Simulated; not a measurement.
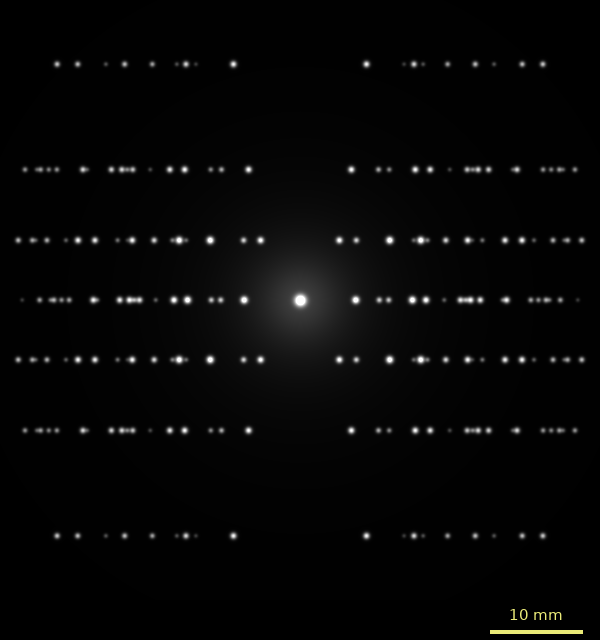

Simulated X-ray rotation photograph: Mo Kα radiation (λ = 0.7107 Å), cylindrical film of radius 28.65 mm unrolled, rotation axis vertical and normal to the beam, kinematic intensities without Lorentz or polarisation factors, the film spanning ±63° about the beam; spots down to d = 0.67 Å.

Measure the layer lines and find the identity period along the axis.

The first layer line lies 6.6 mm from the equator, so tan ν = 0.229, sin ν = 0.224 and the period is λ/sin ν = 3.18 Å. Further lines follow at 14.3, 25.9 mm.

The crystal is CoF₂, space group P4_2/mnm (No. 136), a = 4.695 Å, c = 3.180 Å. Structure: the input geometry of an electronic-structure calculation (not necessarily at equilibrium).

About which axis was it rotated?

About [001], whose length in the conventional cell is 3.180 Å.

Cost: the calculation behind this (6 atoms in its input) took 17 s of wall time on 2 threads (processor not recorded). The program was a development build.
